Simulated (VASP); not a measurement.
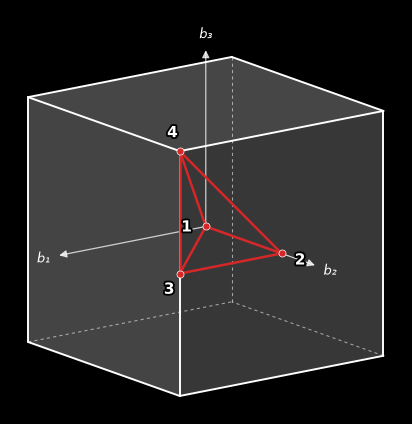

The first Brillouin zone of a simple cubic lattice (cP; extended symbol cP2) is drawn with its special points numbered. Crystal: HoPd3, an entry of the Crystallography Open Database, as set up for an electronic-structure calculation. All values are computed from the atomic coordinates in the standard setting (tolerance 0.002 Å).

a = 4.069 Å, b = 4.069 Å, c = 4.069 Å, α = 90.00°, β = 90.00°, γ = 90.00°.

Labels and path follow the convention of Hinuma et al. (2017), as computed by seekpath; the arrows show the directions of the reciprocal primitive vectors b₁, b₂, b₃, in which coordinates are given.

> Give the label and coordinates of each numbered point.

```json
{"no.": "1", "label": "Γ", "coordinates": "(0, 0, 0)"}
{"no.": "2", "label": "X", "coordinates": "(0, 1/2, 0)"}
{"no.": "3", "label": "M", "coordinates": "(1/2, 1/2, 0)"}
{"no.": "4", "label": "R", "coordinates": "(1/2, 1/2, 1/2)"}
```

Timing: the PBE single point behind this (4 atoms in its input) took 4.5 min on one MPI rank of Intel Xeon 6975P-C (Granite Rapids). Command: `mpirun -np 1 vasp_std > vasp.out`. The host was shared, so the time is rough.
